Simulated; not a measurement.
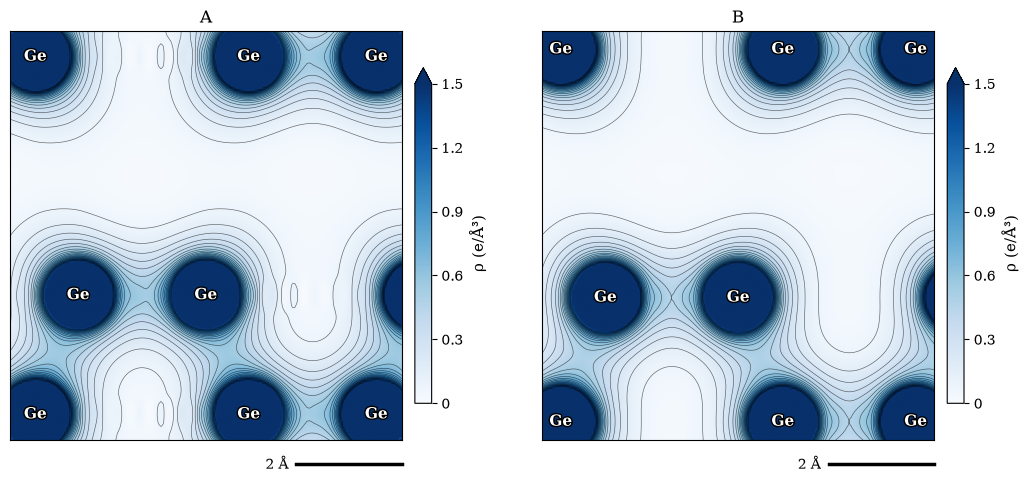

Ge. The valence pseudo-density of two cells that differ in size, on the (110) plane of each (indices in the axes of the calculation cell), at one length scale and on one colour scale; one has 21.5 and the other 24.2 Å³ an atom.

The calculation used Kohn-Sham DFT of a periodic cell, r2SCAN, built-in PAW.

Core electrons are frozen (PAW), and the valence fields are smoothed inside the atomic spheres.

The larger cell:

```
CELL_PARAMETERS angstrom
4.07599 0.00000 0.00000
-2.03799 3.52991 0.00000
0.00000 0.00000 6.72881
ATOMIC_POSITIONS crystal
Ge 0.33333 0.66667 0.93710
Ge 0.66667 0.33333 0.43710
Ge 0.33333 0.66667 0.56290
Ge 0.66667 0.33333 0.06290
```

The smaller cell: a = 3.916 Å, b = 3.916 Å, c = 6.465 Å, α = 90.00°, β = 90.00°, γ = 120.00°.

Which is the denser cell? Describe the effect of the change.

Answer. Panel A is the smaller cell, by 11 % in volume. From the larger cell to the smaller, the shortest Ge–Ge contact goes from 2.50 to 2.40 Å, and the density at its midpoint from 0.48 to 0.56 e/Å³; the pressure goes from −3.6 to 5 GPa.

Of two timed runs behind this (r2SCAN single point; inputs of 4 atoms), the shorter needed 7.2 s of wall time and the longer 8.8 s, on 2 threads of Arm Neoverse V2. Launch command: `dft run input.yaml --threads 2 --pin off --max-ram 5632MiB --backend cpu --events-out ev --progress --plain --runs-dir out`. The hosts were shared with other jobs. The program was a development build.
